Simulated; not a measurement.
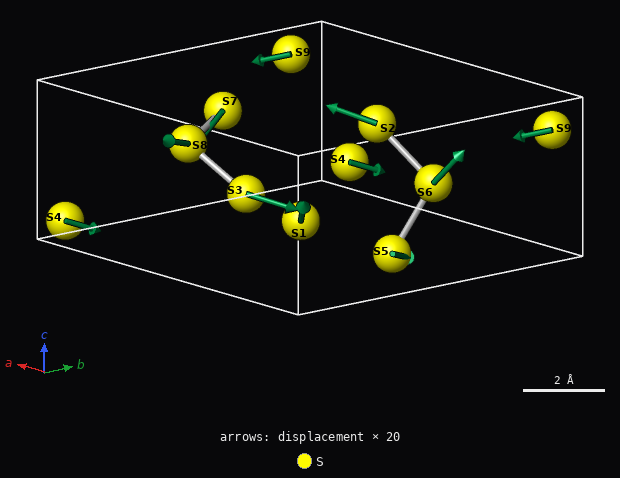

A relaxation of crystalline S (set up in P3_221). The starting structure is drawn; green arrows show the displacements (the part carried along by the change of the cell is left out), 20 times their true length.

A ball-and-stick model of the cell of the calculation, seen from a free direction.

These are results of DFT PBE+D3(BJ), scalar-relativistic, plane waves, PAW, not measurements. (plane-wave cutoff 420 eV; k-point mesh 6 × 6 × 6; occupations gaussian; smearing width 0.02 eV; no spin polarisation; cell and atoms relaxed; force threshold 0.005 eV/Å; at most 80 steps)

> What happened in the run?

The largest moves relative to the cell, 0.070 Å, are those of S2, S3, S5, S6, S7 and S8. S5 goes along [−2 −1 1]. The drawn cell changes as follows: a = b 7.848 → 7.455 Å (−5.0 %), c 4.372 → 4.379 Å (+0.2 %); the volume changes by −9.6 %. Near-neighbour distances that change, for instance: S1–S4 2.063 → 2.083 Å, S2–S5 2.056 → 2.071 Å. The space group stays P3_221 (No. 154). The energy falls by 10.0 meV per atom in 8 accepted moves (10 points after the start). The largest force component goes from 0.37 to 0.0045 eV/Å. Pressure: 0.47 GPa at the start and 0.01 GPa at the end. The line search rejected the trial step at point 4 of the run, counted from 0. The SCF was repeated once at an unchanged geometry on a basis and grid sized afresh for the cell, which shifted the energy by 0.1 meV per atom at most. Cost: 2.4 min on 2 threads of Arm Neoverse V1 (shared host), peak memory 0.54 GiB.
